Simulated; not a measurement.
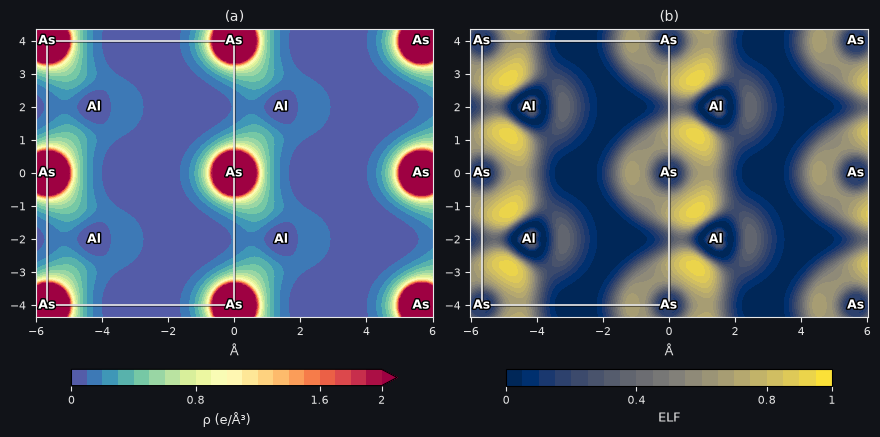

The picture shows: AlAs. (a) valence electron density; (b) ELF on the (101) plane of the conventional cell.

Space group F-43m; computed pressure about 4 GPa in this cell.

Level of theory: Kohn-Sham DFT of a periodic cell, RPBE, spin-orbit coupling, built-in PAW.

In a PAW calculation such maps are meaningful between the atoms, not at the nuclei.

Q: Read the bonding off the picture.

A:
- The section cuts through As and Al sites.
- Al–As (2.45 Å): the density is about 0.48 e/Å³ at the midpoint; the ELF peaks at about 0.95 between the atoms; localised, covalent bonding.
- Between the atoms the lowest density in this plane is 0.02 e/Å³.

Q: Does the calculation make it a metal, or give it a gap?

A: It is gapped, with a Kohn–Sham gap of 1.4 eV on the k-point mesh, an upper bound to the gap of this method.

Cost: the run behind this (2 atoms in its input) took 9.4 s of wall time on one thread of Arm Neoverse V2, with a peak memory of 0.41 GiB. The host was shared with other jobs. The program was a development build.
